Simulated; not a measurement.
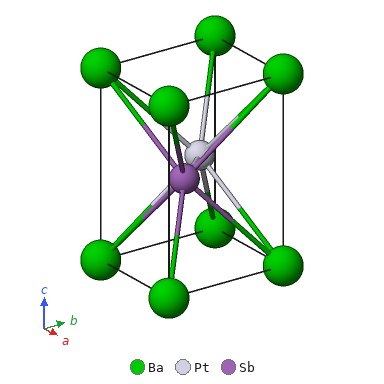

System: BaSbPt, space group P-6m2 (No. 187). The picture shows the cell.

Input file:
```
crystal:
  lattice:
    - [4.5375080278, 0.0, 0.0]
    - [-2.2687540139, 3.929597222, 0.0]
    - [0.0, 0.0, 4.8457019313]
  atoms:
    - { symbol: Ba, position: [0.0, 0.0, 0.0] }
    - { symbol: Pt, position: [0.3333333333, 0.6666666667, 0.5] }
    - { symbol: Sb, position: [0.6666666667, 0.3333333333, 0.5] }
basis:
  ecutwfc: 420
  ecutrho_ratio: 4
kpoints:
  mp_grid: { grid: [8, 8, 8] }
hamiltonian:
  xc: pbesol
scf:
  occupations: { method: methfessel_paxton, width: 0.2 }
output: {}
phonons:
  supercell: [2, 2, 2]
  qpath:
    path:
      - [[0.0, 0.0, 0.0], [0.5, 0.0, 0.0], [0.33333333, 0.33333333, 0.0], [0.0, 0.0, 0.0], [0.0, 0.0, 0.5], [0.5, 0.0, 0.5], [0.33333333, 0.33333333, 0.5], [0.0, 0.0, 0.5]]
      - [[0.5, 0.0, 0.5], [0.5, 0.0, 0.0]]
      - [[0.33333333, 0.33333333, 0.5], [0.33333333, 0.33333333, 0.0]]
    npoints: 6
  electrical_resistivity: { mesh: [16, 16, 16], temperatures: [50, 100, 200, 300, 500] }
  superconductivity: { mesh: [16, 16, 16], eliashberg_equations: false }
```

Launched with:
```bash
dft run input.yaml --threads 8 --pin off --max-ram 15360MiB --backend cpu --events-out ev --progress --plain --runs-dir out
```

Method: plane-wave density functional theory, PAW datasets, Methfessel-Paxton smearing 0.2 eV: electron-phonon coupling from a displaced supercell and closed forms of the transition temperature against the Coulomb pseudopotential; spin fluctuations left out. Level: PBEsol, no spin polarisation.

PAW set soft_2; wave cutoff 420 eV; k mesh 8×8×8; supercell (2, 2, 2); fine mesh 16×16×16.

What does the calculation give for the Tc by McMillan and Tc by Allen–Dynes against Coulomb pseudopotential μ*? The Coulomb pseudopotential μ* takes the values 0.08, 0.10, 0.12, 0.13, 0.14, 0.16, 0.20.

The Tc by McMillan falls from 4.97 K at Coulomb pseudopotential μ* 0.08 to 2.27 K at 0.20. The Tc by Allen–Dynes falls from 5.31 K at Coulomb pseudopotential μ* 0.08 to 2.36 K at 0.20. The electron-phonon coupling λ is 0.918. The logarithmic mean phonon energy is 6.36 meV.

```csv
Coulomb pseudopotential μ*,Tc by McMillan (K),Tc by Allen–Dynes (K)
0.08,4.97,5.31
0.10,4.48,4.75
0.12,4.00,4.22
0.13,3.77,3.97
0.14,3.54,3.72
0.16,3.09,3.24
0.20,2.27,2.36
```

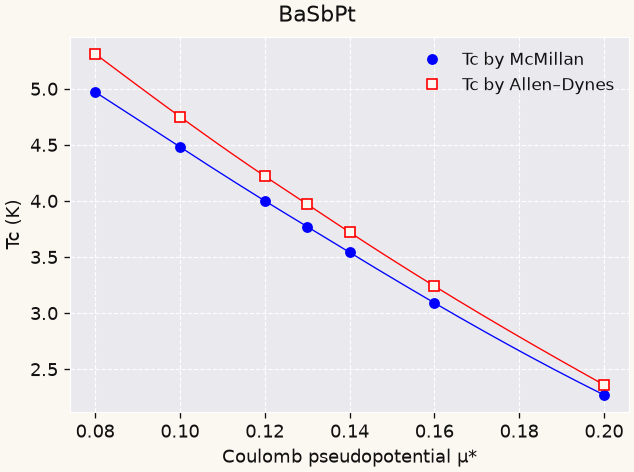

Note: no spin-orbit coupling, which matters for these elements; not converged in the fine mesh; small supercell, couplings not converged in it.

Time and hardware: the PBEsol phonon run behind this took 7 min of wall time on 8 threads of Arm Neoverse V1, with a peak memory of 7.4 GiB. The host was shared, so the time is rough. The program was a development build.
